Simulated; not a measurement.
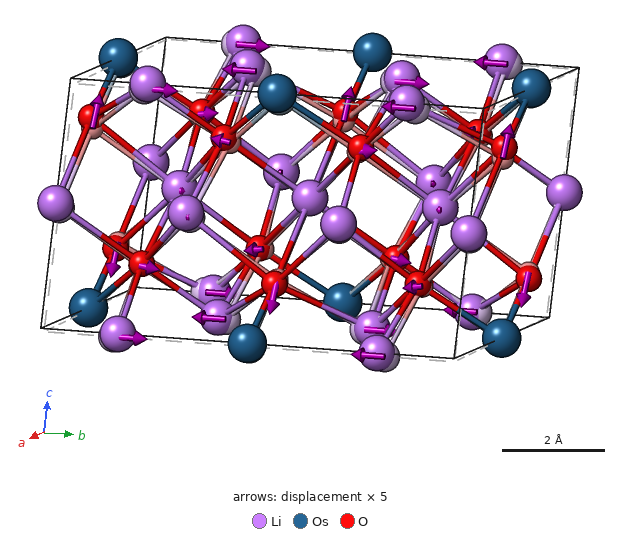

Crystalline Li$_{5}$OsO$_{6}$ (set up in C2/m) in its unrelaxed database cell, drawn pale, and a changed version of it, drawn solid. The purple arrows show how the atoms are displaced (without the part that the change of the cell carries along), magnified 5 times. Besides, the cell is strained by +4.8 % along [2 0 1], +0.7 % along b, +0.4 % along [−1 0 3] (volume +5.9 %). A ball-and-stick model of the conventional cell (2 times the calculation's cell), seen slightly off an axis. Lengths and directions refer to the drawn axes.

These are results of an electronic-structure code, DFT PBE, scalar-relativistic, plane waves, PAW, not measurements. Settings: plane-wave cutoff 420 eV; k-point mesh 8 × 8 × 8; occupations gaussian; smearing width 0.1 eV; collinear spin.

### Describe the displacements and the computed response.

Atoms are displaced by up to 0.15 Å (root mean square over those that move 0.11 Å) relative to the cell. No relaxation follows. Energy change: +68.6 meV per atom. The pressure goes from 3.7 to 2.6 GPa. The principal stresses (compression positive) are 16.9 GPa along [1 0 −2], −2.5 GPa along b, −6.7 GPa roughly along [1 0 1]. The largest forces, 3.4 eV/Å, act on 2 O atoms of the calculation's cell. The forces mostly point back along the displacements (cosine −0.80). The absolute magnetisation per cell goes from 1.02 to 1.09 μB (net moment 0.99 and 1.00 μB). The metal becomes gapped: the gap on the k-mesh opens to 0.21 eV. Among the bonded contacts that change: Li–O 2.208 → 2.372 Å, Li–O 2.071 → 2.065 to 2.208 Å, Li–O 2.035 → 1.906 to 2.158 Å, O–Os 1.862 → 1.741 Å. The space group stays C2/m (No. 12).

Run times: of two timed runs behind this (PBE single point; inputs of 12 atoms), the shorter took 60 s of wall time and the longer 61 s, on 2 threads of Arm Neoverse V2. Launch command: `dft run input.yaml --threads 2 --pin off --max-ram 3584MiB --backend cpu --events-out ev --progress --plain --runs-dir out`. The hosts were shared, and the program was a development build.
